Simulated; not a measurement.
**CoSb3: energies, forces and stress near the listed structure**

How do energy, forces, pressure and gap of CoSb3 change under distortions that keep the symmetry? Each case is one self-consistent run.

Computed with an electronic-structure code (DFT r2SCAN, scalar-relativistic, plane waves, PAW, unless a step's input says otherwise).

## 1. The starting structure

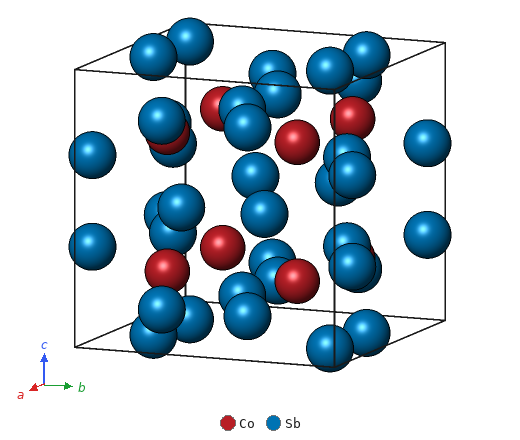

Start, viewed slightly off an axis; cobalt red, antimony blue. Atoms on the faces are drawn again on the opposite ones. The cell drawn here is the conventional one, which holds 2 of the cells typed in the input.

Coordinates:

```
Co Sb
1.0
    -4.51735    4.51735    4.51735
     4.51735   -4.51735    4.51735
     4.51735    4.51735   -4.51735
Co Sb
4 12
Direct
  0.50000 0.50000 0.50000
  0.00000 0.00000 0.50000
  0.50000 0.00000 0.00000
  0.00000 0.50000 0.00000
  0.49530 0.16020 0.33510
  0.82510 0.16020 0.66490
  0.50470 0.83980 0.66490
  0.17490 0.83980 0.33510
  0.33510 0.49530 0.16020
  0.66490 0.82510 0.16020
  0.66490 0.50470 0.83980
  0.33510 0.17490 0.83980
  0.16020 0.33510 0.49530
  0.16020 0.66490 0.82510
  0.83980 0.66490 0.50470
  0.83980 0.33510 0.17490
```

The structure comes from the Crystallography Open Database.

## 2. Quick check of gap, pressure and forces

Contents of input.yaml:

```yaml
crystal:
  lattice:
    - [-4.51735, 4.51735, 4.51735]
    - [4.51735, -4.51735, 4.51735]
    - [4.51735, 4.51735, -4.51735]
  atoms:
    - { symbol: Co, position: [0.5, 0.5, 0.5], spin: 3.0 }
    - { symbol: Co, position: [0.0, 0.0, 0.5], spin: 3.0 }
    - { symbol: Co, position: [0.5, 0.0, 0.0], spin: 3.0 }
    - { symbol: Co, position: [0.0, 0.5, 0.0], spin: 3.0 }
    - { symbol: Sb, position: [0.4953, 0.1602, 0.3351] }
    - { symbol: Sb, position: [0.8251, 0.1602, 0.6649] }
    - { symbol: Sb, position: [0.5047, 0.8398, 0.6649] }
    - { symbol: Sb, position: [0.1749, 0.8398, 0.3351] }
    - { symbol: Sb, position: [0.3351, 0.4953, 0.1602] }
    - { symbol: Sb, position: [0.6649, 0.8251, 0.1602] }
    - { symbol: Sb, position: [0.6649, 0.5047, 0.8398] }
    - { symbol: Sb, position: [0.3351, 0.1749, 0.8398] }
    - { symbol: Sb, position: [0.1602, 0.3351, 0.4953] }
    - { symbol: Sb, position: [0.1602, 0.6649, 0.8251] }
    - { symbol: Sb, position: [0.8398, 0.6649, 0.5047] }
    - { symbol: Sb, position: [0.8398, 0.3351, 0.1749] }
basis:
  ecutwfc: 500
kpoints:
  mp_grid: { grid: [4, 4, 4] }
hamiltonian:
  xc: r2scan
scf:
  occupations: { method: gaussian, width: 0.1 }
  lower_state_search: "off"
output:
  forces: true
  stress: true
  eigenvalues: true
  populations: true
magnetization:
  spin_polarized: true
```

On the command line:

```sh
> dft run input.yaml --threads 4 --pin off --max-ram 11264MiB --backend cpu --events-out ev --progress --plain --runs-dir out
```

The program printed, shortened:

```text
Warning: RAYON_NUM_THREADS=4 ignored (pool sized by the plan → 4); use --threads N
[...]
Pseudopotentials: kind: paw
Pseudopotential: Co, paw, valence charge 17, recommended cutoff 500 eV (meta_gga), Co.paw
Pseudopotential: Sb, paw, valence charge 15, recommended cutoff 500 eV (meta_gga), Sb.paw
Functional definition: r2SCAN
[...]
Crystal: 16 atoms, lattice volume = 368.732 Å³
Basis set: ecut = 500 eV, 9405 PW (Γ), exchange–correlation on 240×240×240 points (64 copies of the dense FFT grid, shifted against one another)
Bands: 156, of which v1, the nominal top of the filled ones, is band 124 counted from 1 (123 counted from 0)
Symmetry: 24 space group operations
Space group: Im-3 (ITA 204), of the structure as read, at distance tolerance 7.2e-5 Å
Magnetic group: BNS 204.30 (UNI 1532), of the structure as read, at distance tolerance 7.2e-5 Å
k-points: 8 of 64
[...]
Starting moments: Σ|m| = 12 μB on 4 of 16 sites
[...]
SCF iter   1: F=-98434.669223 eV  HF=-98523.115786 eV  |F-HF|=8.84e1  |Δ(HF+E_count)|=         —  Δρ=1.80e-1 (↑2.89e-2 ↓1.80e-1)  dr2=1.06e2  dr2_τ=6.48e-1  dr2_m=3.49e1  M=1.430 μB ∫|m|=4.185 μB  β_m=0.30  ethr=3.10e-3  ⟨swp⟩=6.6  Hψ=10097  notcnv=0  defer=75
[...]
spin=Collinear: Kerker preconditioning applied to the charge; magnetization (m = ρ↑ − ρ↓) channel mixes plain (no charge-response kernel on spin).
[...]
spin-set hold released at iteration 2 (the charge has settled, or the pull on large starting moments outlasts its swing): the magnetisation degrees of freedom join the quasi-Newton model from the next iteration; the mixer history was flushed
[...]
WARN: the starting moments were not kept: the SCF closed with an absolute magnetisation of 3.1e-5 μB, where they sum to 12 μB in size (4 sites). That is at most 0.1 of that sum. Measured as dr2_m measures the in/out step, that magnetisation stands 3.9e-11 eV from none, at or under the [...]
SCF converged after 24 iterations
Magnetization: 0.0000 μB (124.0000 up, 124.0000 down)
Absolute magnetization: 0.0000 μB (∫|ρ↑−ρ↓|, with the PAW one-centre terms)
Spin contamination: 0.0000 ħ² per cell (⟨S²⟩ above its minimum at these occupations)
[...]
Free energy (F): -98517.971482 eV
[...]
E sigma→0 (E₀):  -98517.971443 eV
Entropy (-TS):   -0.000078 eV (-0.005 meV/atom)
Fermi energy:    12.179242 eV
[...]
--- Forces (eV/Å), atoms counted from 1 ---
  atom   1  Co     0.00000000    -0.00000000     0.00000000
  atom   2  Co     0.00000000    -0.00000000    -0.00000000
  atom   3  Co     0.00000000    -0.00000000    -0.00000000
  atom   4  Co     0.00000000    -0.00000000     0.00000000
  atom   5  Sb    -0.00000000    -0.10659704    -0.19958118
  atom   6  Sb     0.00000000     0.10659704    -0.19958118
  atom   7  Sb     0.00000000     0.10659704     0.19958118
  atom   8  Sb    -0.00000000    -0.10659704     0.19958118
[...]
--- Stress (GPa, compression-positive) ---
        0.692025      -0.000000       0.000000
       -0.000000       0.692025      -0.000000
        0.000000       0.000000       0.692025
  P = ⅓ Tr σ = 0.6920 GPa (6.920 kbar)
--- Band table (eV; the first three rows and the last of 16) ---
[...]
--- Löwdin populations: 16 sites ---
  site symbol       q [e]    m [muB]
     0     Co     16.7339     0.0000
     1     Co     16.7339     0.0000
     2     Co     16.7339     0.0000
     3     Co     16.7339     0.0000
     4     Sb     14.9800    -0.0000
     5     Sb     14.9800    -0.0000
     6     Sb     14.9800    -0.0000
     7     Sb     14.9800    -0.0000
     8     Sb     14.9800    -0.0000
     9     Sb     14.9800    -0.0000
    10     Sb     14.9800    -0.0000
    11     Sb     14.9800    -0.0000
    12     Sb     14.9800    -0.0000
    13     Sb     14.9800    -0.0000
    14     Sb     14.9800    -0.0000
    15     Sb     14.9800    -0.0000
  spilling = 0.005261 (of n_electrons = 248.000000)
```

Wall time 37 s (4 threads of Intel Xeon 6975P-C (Granite Rapids), shared host); peak memory 3 GiB.

Per atom:

```
atom  Löwdin electrons
 Co1             16.73
 Co2             16.73
 Co3             16.73
 Co4             16.73
 Sb5             14.98
 Sb6             14.98
 Sb7             14.98
 Sb8             14.98
 Sb9             14.98
Sb10             14.98
Sb11             14.98
Sb12             14.98
Sb13             14.98
Sb14             14.98
Sb15             14.98
Sb16             14.98
```

The Löwdin counts miss 1.30 of the 248 electrons, which the atomic orbitals do not span, so they are no charges.

From the probe: pressure 0.7 GPa, largest force 0.23 eV/Å, gap on this mesh 0.38 eV. By this gap the next run takes a mesh of 6×6×6 and a smearing of 0.02 eV.

## 3. Reference: the cell as listed

Edit input.yaml of step 2 so:

```diff
@@ -6,6 +6,6 @@
   atoms:
-    - { symbol: Co, position: [0.5, 0.5, 0.5], spin: 3.0 }
-    - { symbol: Co, position: [0.0, 0.0, 0.5], spin: 3.0 }
-    - { symbol: Co, position: [0.5, 0.0, 0.0], spin: 3.0 }
-    - { symbol: Co, position: [0.0, 0.5, 0.0], spin: 3.0 }
+    - { symbol: Co, position: [0.5, 0.5, 0.5] }
+    - { symbol: Co, position: [0.0, 0.0, 0.5] }
+    - { symbol: Co, position: [0.5, 0.0, 0.0] }
+    - { symbol: Co, position: [0.0, 0.5, 0.0] }
     - { symbol: Sb, position: [0.4953, 0.1602, 0.3351] }
@@ -25,3 +25,3 @@
 kpoints:
-  mp_grid: { grid: [4, 4, 4] }
+  mp_grid: { grid: [6, 6, 6] }
 hamiltonian:
@@ -29,4 +29,3 @@
 scf:
-  occupations: { method: gaussian, width: 0.1 }
-  lower_state_search: "off"
+  occupations: { method: gaussian, width: 0.02 }
 output:
@@ -36,3 +35,5 @@
   populations: true
-magnetization:
-  spin_polarized: true
+  write_density: true
+  write_potential: true
+  elf: true
+  volumetric_format: npy
```

On the command line:

```sh
> dft run input.yaml --threads 4 --pin off --max-ram 11264MiB --backend cpu --events-out ev --progress --plain --runs-dir out
```

The program printed, shortened:

```text
Warning: RAYON_NUM_THREADS=4 ignored (pool sized by the plan → 4); use --threads N
[...]
Pseudopotentials: kind: paw
Pseudopotential: Co, paw, valence charge 17, recommended cutoff 500 eV (meta_gga), Co.paw
Pseudopotential: Sb, paw, valence charge 15, recommended cutoff 500 eV (meta_gga), Sb.paw
Functional definition: r2SCAN
[...]
Crystal: 16 atoms, lattice volume = 368.732 Å³
Basis set: ecut = 500 eV, 9405 PW (Γ), exchange–correlation on 240×240×240 points (64 copies of the dense FFT grid, shifted against one another)
Bands: 149, of which v1, the nominal top of the filled ones, is band 124 counted from 1 (123 counted from 0)
Symmetry: 24 space group operations
Space group: Im-3 (ITA 204), of the structure as read, at distance tolerance 7.2e-5 Å
k-points: 18 of 216
[...]
  atom   4  Co     0.00000000    -0.00000000    -0.00000000
  atom   5  Sb    -0.00000000    -0.10729920    -0.20397624
  atom   6  Sb     0.00000000     0.10729920    -0.20397624
  atom   7  Sb     0.00000000     0.10729920     0.20397624
  atom   8  Sb    -0.00000000    -0.10729920     0.20397624
[...]
--- Stress (GPa, compression-positive) ---
        0.694823      -0.000000       0.000000
       -0.000000       0.694823      -0.000000
        0.000000      -0.000000       0.694823
  P = ⅓ Tr σ = 0.6948 GPa (6.948 kbar)
--- Band table (eV; the first three rows and the last of 18) ---
[...]
--- Löwdin populations: 16 sites ---
  site symbol       q [e]
     0     Co     16.7338
     1     Co     16.7338
     2     Co     16.7338
     3     Co     16.7338
     4     Sb     14.9800
     5     Sb     14.9800
     6     Sb     14.9800
     7     Sb     14.9800
     8     Sb     14.9800
     9     Sb     14.9800
    10     Sb     14.9800
    11     Sb     14.9800
    12     Sb     14.9800
    13     Sb     14.9800
    14     Sb     14.9800
    15     Sb     14.9800
  spilling = 0.005261 (of n_electrons = 248.000000)
```

Run time: 24 s. Hardware: 4 threads of Intel Xeon 6975P-C (Granite Rapids), shared host; peak memory 2.8 GiB.

Site by site:

```
atom  Löwdin electrons
 Co1             16.73
 Co2             16.73
 Co3             16.73
 Co4             16.73
 Sb5             14.98
 Sb6             14.98
 Sb7             14.98
 Sb8             14.98
 Sb9             14.98
Sb10             14.98
Sb11             14.98
Sb12             14.98
Sb13             14.98
Sb14             14.98
Sb15             14.98
Sb16             14.98
```

The Löwdin counts miss 1.30 of the 248 electrons, which the atomic orbitals do not span, so they are no charges.

The maps below are laid out on the conventional cell.

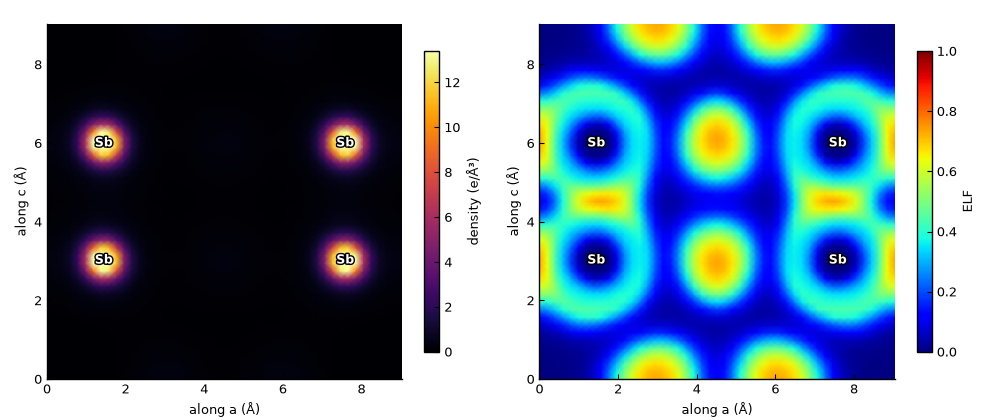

Density (left) and ELF (right) in the ac plane at y = 0.000 (fractional), which holds Sb. Only atoms in the plane are labelled; the density scale stops at 13.39 e/Å³. Both are smooth PAW fields of the valence electrons: close to the nuclei they are not physical.

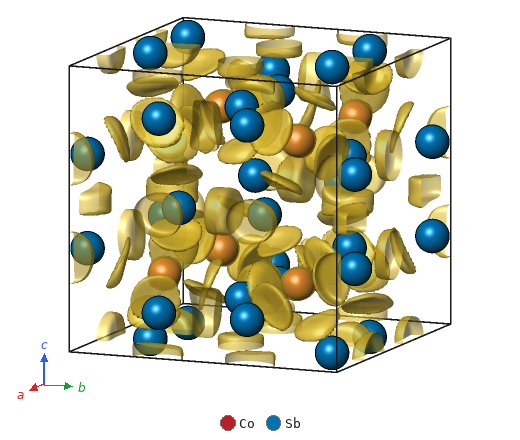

Surface of ELF = 0.50, a little under the main maxima, drawn in one cell.

The highest ELF values outside the cores: 0.74 on the Sb–Sb line, 1.5 Å from Sb; 0.56 on the Sb–Co line, 1.2 Å from Sb; 0.55 beside Sb, off the lines to its neighbours, 1.3 Å from Sb.

## 4. A distortion that keeps the symmetry

The change: strain xx, yy, zz, yz, xz, xy = -1.3, -1.3, -1.3, +0.0, +0.0, +0.0 %; atoms moved by 0.10 Å root mean square, at most 0.12 Å.

Contents of input.yaml:

```yaml
crystal:
  lattice:
    - [-4.458714797, 4.458714797, 4.458714797]
    - [4.458714797, -4.458714797, 4.458714797]
    - [4.458714797, 4.458714797, -4.458714797]
  atoms:
    - { symbol: Co, position: [0.5, 0.5, 0.5] }
    - { symbol: Co, position: [0.0, 0.0, 0.5] }
    - { symbol: Co, position: [0.5, 0.0, 0.0] }
    - { symbol: Co, position: [0.0, 0.5, 0.0] }
    - { symbol: Sb, position: [0.4893385794, 0.16575093, 0.3235876495] }
    - { symbol: Sb, position: [0.8421632805, 0.16575093, 0.6764123505] }
    - { symbol: Sb, position: [0.5106614206, 0.83424907, 0.6764123505] }
    - { symbol: Sb, position: [0.1578367195, 0.83424907, 0.3235876495] }
    - { symbol: Sb, position: [0.3235876495, 0.4893385794, 0.16575093] }
    - { symbol: Sb, position: [0.6764123505, 0.8421632805, 0.16575093] }
    - { symbol: Sb, position: [0.6764123505, 0.5106614206, 0.83424907] }
    - { symbol: Sb, position: [0.3235876495, 0.1578367195, 0.83424907] }
    - { symbol: Sb, position: [0.16575093, 0.3235876495, 0.4893385794] }
    - { symbol: Sb, position: [0.16575093, 0.6764123505, 0.8421632805] }
    - { symbol: Sb, position: [0.83424907, 0.6764123505, 0.5106614206] }
    - { symbol: Sb, position: [0.83424907, 0.3235876495, 0.1578367195] }
basis:
  ecutwfc: 500
kpoints:
  mp_grid: { grid: [6, 6, 6] }
hamiltonian:
  xc: r2scan
scf:
  occupations: { method: gaussian, width: 0.05 }
output:
  forces: true
  stress: true
  eigenvalues: true
  write_density: true
  write_potential: true
  elf: true
  volumetric_format: npy
```

On the command line:

```sh
> dft run input.yaml --threads 4 --pin off --max-ram 11264MiB --backend cpu --events-out ev --progress --plain --runs-dir out
```

The program printed, shortened:

```text
Warning: RAYON_NUM_THREADS=4 ignored (pool sized by the plan → 4); use --threads N
[...]
Pseudopotentials: kind: paw
Pseudopotential: Co, paw, valence charge 17, recommended cutoff 500 eV (meta_gga), Co.paw
Pseudopotential: Sb, paw, valence charge 15, recommended cutoff 500 eV (meta_gga), Sb.paw
Functional definition: r2SCAN
[...]
Crystal: 16 atoms, lattice volume = 354.559 Å³
Basis set: ecut = 500 eV, 8949 PW (Γ), exchange–correlation on 240×240×240 points (64 copies of the dense FFT grid, shifted against one another)
Bands: 149, of which v1, the nominal top of the filled ones, is band 124 counted from 1 (123 counted from 0)
Symmetry: 24 space group operations
Space group: Im-3 (ITA 204), of the structure as read, at distance tolerance 7.1e-5 Å
k-points: 18 of 216
[...]
SCF converged after 10 iterations
Free energy (F): -98516.866521 eV
[...]
E sigma→0 (E₀):  -98516.866521 eV
Fermi energy:    12.736819 eV
[...]
--- Forces (eV/Å), atoms counted from 1 ---
  atom   1  Co     0.00000000    -0.00000000    -0.00000000
  atom   2  Co     0.00000000    -0.00000000    -0.00000000
  atom   3  Co     0.00000000    -0.00000000    -0.00000000
  atom   4  Co     0.00000000    -0.00000000     0.00000000
  atom   5  Sb    -0.00000000     0.90254841    -0.90360407
  atom   6  Sb     0.00000000    -0.90254841    -0.90360407
  atom   7  Sb     0.00000000    -0.90254841     0.90360407
  atom   8  Sb    -0.00000000     0.90254841     0.90360407
[...]
--- Stress (GPa, compression-positive) ---
        5.572936      -0.000000       0.000000
       -0.000000       5.572936      -0.000000
       -0.000000      -0.000000       5.572936
  P = ⅓ Tr σ = 5.5729 GPa (55.729 kbar)
--- Band table (eV; the first three rows and the last of 18) ---
[...]
```

Run time: 20 s. Hardware: 4 threads of Intel Xeon 6975P-C (Granite Rapids), shared host; peak memory 2.8 GiB.

Axes a, b and c in the maps are those of the conventional cell.

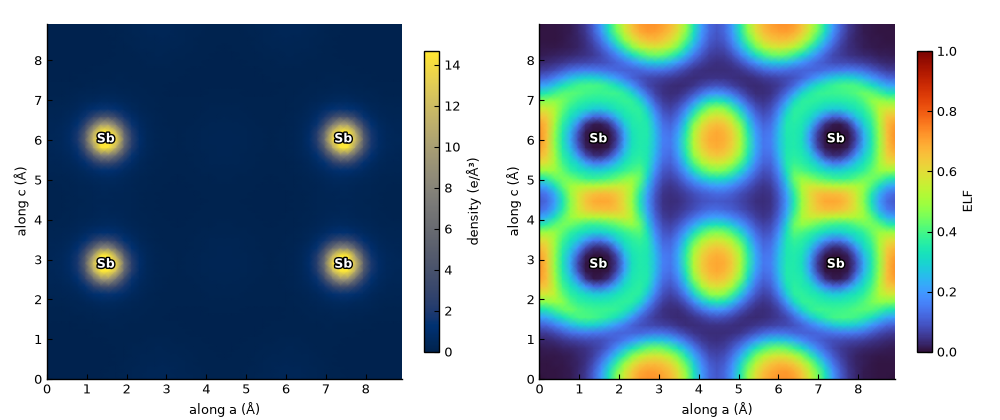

Density (left) and ELF (right) in the ac plane at y = 0.000 (fractional), which holds Sb. Only atoms in the plane are labelled; the density scale stops at 14.67 e/Å³. Both are smooth PAW fields of the valence electrons: close to the nuclei they are not physical.

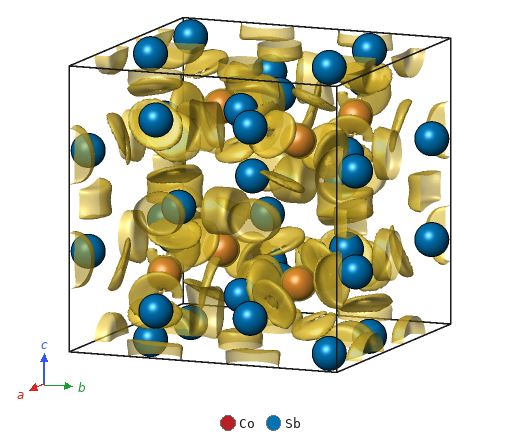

Surface of ELF = 0.48, a little under the main maxima, drawn in one cell.

Outside the cores ELF peaks at 0.73 on the Sb–Sb line, 1.5 Å from Sb; 0.54 between the atoms, 1.3 Å from Sb; 0.54 beside Sb, off the lines to its neighbours, 1.3 Å from Sb.

## 5. Results

| step | case | energy (meV/atom) | pressure (GPa) | largest force (eV/Å) | gap on the mesh (eV) |
| --- | --- | --- | --- | --- | --- |
|  | listed cell | 0 | 0.7 | 0.23 | 0.38 |
| 4 | a distortion that keeps the symmetry | +68.7 | 5.6 | 1.28 | 0.63 |

Energies are counted from the listed cell, with the smearing taken to zero. 

At the listed geometry the pressure is 0.7 GPa and the largest force 0.23 eV/Å: not this functional's equilibrium. No comparable point lies below the listed cell. These runs have no spin-orbit coupling; with Sb it would split and shift bands.
